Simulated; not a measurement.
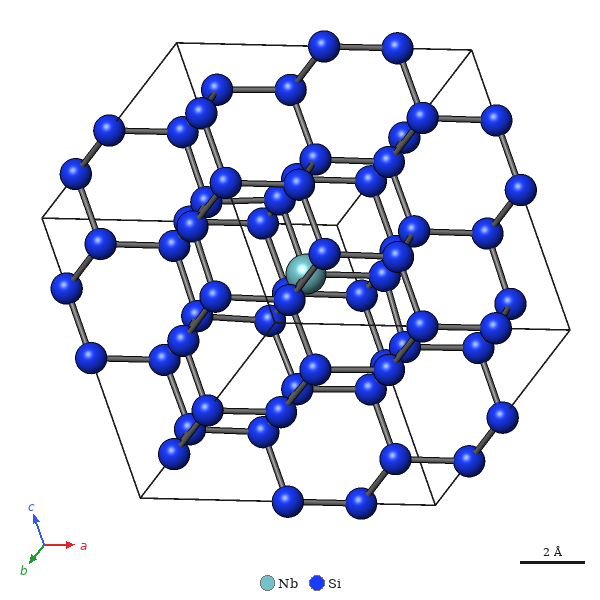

Drawn in the ball-and-stick manner and seen from a general direction. The frame is the supercell; atoms at its boundary are shown with their periodic copies. The host is Si, in a cell of 32 sites, and the cell carries a charge of +1.

### Describe the defect.

Niobium on a silicon site (a substitutional impurity). It is bonded to four Si in a tetrahedral arrangement at about 2.5 Å.

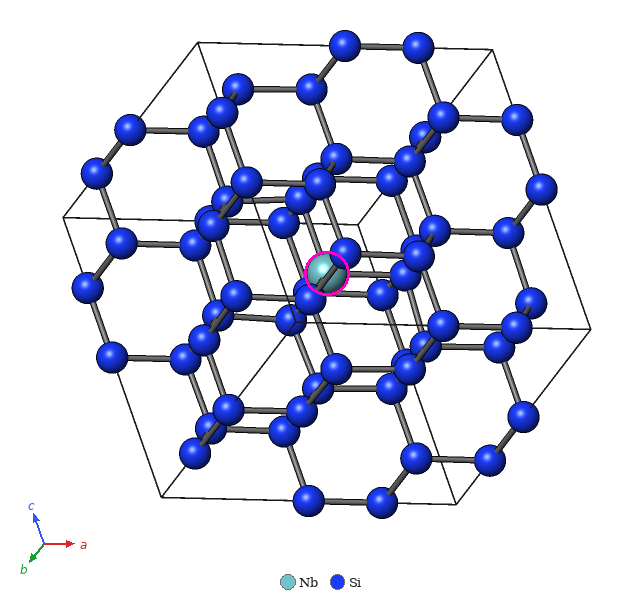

The same cell with a ring at the defect's site.

The atoms were relaxed in the host's cell with the program, DFT PBEsol, scalar-relativistic, plane waves, PAW.

Timing: the PBEsol relaxation behind this (32 atoms in its input) took 14 s on 8 threads of Intel Xeon at 2.5 GHz (Skylake/Cascade Lake), with a peak memory of 1.1 GiB. The machine was shared with other jobs. The program was a development build.
